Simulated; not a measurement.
Ir (P6_3/mmc, No. 194): the geometry relaxed with the program, DFT PBE, scalar-relativistic, plane waves, PAW.

Space group P6_3/mmc (No. 194). a = 2.747 Å, b = 2.747 Å, c = 4.458 Å, α = 90.00°, β = 90.00°, γ = 120.00°
```csv
atom,site,symmetry,x,y,z
Ir,2c,-6m2,0.6667,0.3333,0.7500
```

Q: What will a dark-field STEM-like image along [101] show? Simulation: incoherent imaging, intensity Z^1.7 per atom, probe width 0.52 Å, thin sample. Shot noise was added.

A: The columns repeat on a centred rectangular net of 2.34 × 4.76 Å (plane group c2mm). All columns are alike (Ir). The shortest distance between visible columns is 0.79 Å in projection. Along the beam the structure repeats every 5.24 Å (by the cell; the image doesn't show it).

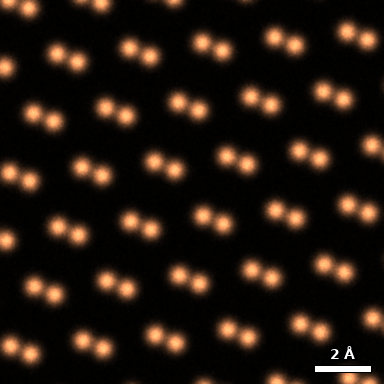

The simulated image.

The PBE cell relaxation behind this (2 atoms in its input) took 79 s of wall time on one thread (processor not recorded). The program was a development build.
